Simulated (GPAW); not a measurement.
The cell below is TlCl (Pm-3m). The cell is taken from an entry of the Crystallography Open Database, as set up for an electronic-structure calculation.

```
Tl Cl
1.0
     3.83400    0.00000    0.00000
     0.00000    3.83400    0.00000
     0.00000    0.00000    3.83400
Tl Cl
1 1
Direct
  0.00000 0.00000 0.00000
  0.50000 0.50000 0.50000
```

The atoms' radii are Shannon crystal radii (six-coordinate where tabulated): Tl 1.64 Å, Cl 1.67 Å.

> Find the largest hole by geometry, and further ones that a grid search gives (radius above 0.15 Å; smaller ones may be missed, and maxima closer than 0.25 Å are merged).

```tsv
hole	site	x, y, z	radius (Å)	nearest atoms	shape
V1	12h	0.000, 0.241, 0.500	0.49	2 Cl + 2 Tl	tetrahedral
```

Nearest atoms are those whose sphere lies within 0.15 Å of the hole's sphere; in brackets, those within 0.5 Å. The largest sphere that fits anywhere has a diameter of 0.98 Å; the largest that can travel through the crystal, about 0.8 Å.

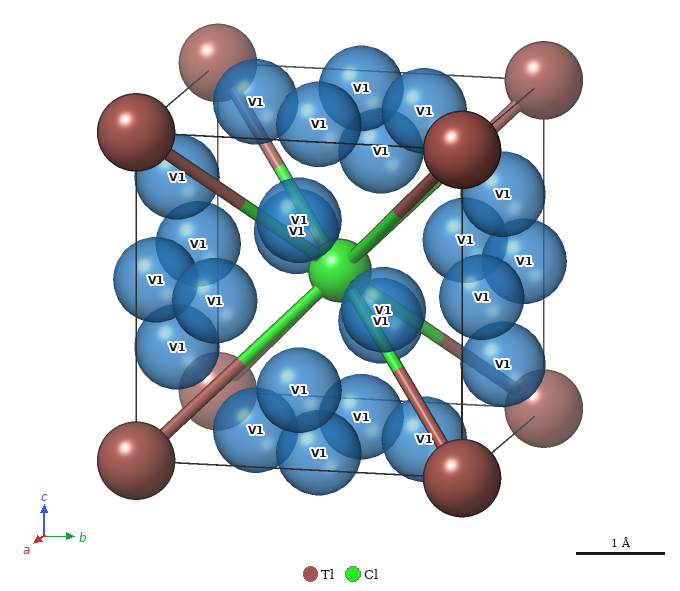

Translucent spheres (V1) fill the 1 hole listed first by a grid search for holes with a radius above 0.15 Å (the largest is sure; smaller ones may be missed, and maxima closer than 0.25 Å are merged) at their true size; atoms are drawn smaller than their model radii. View slightly off an axis.

The PBE single point behind this (2 atoms in its input) needed 22 s of wall time on one thread of Arm Neoverse N1. The host was shared with other jobs, which can slow a run.
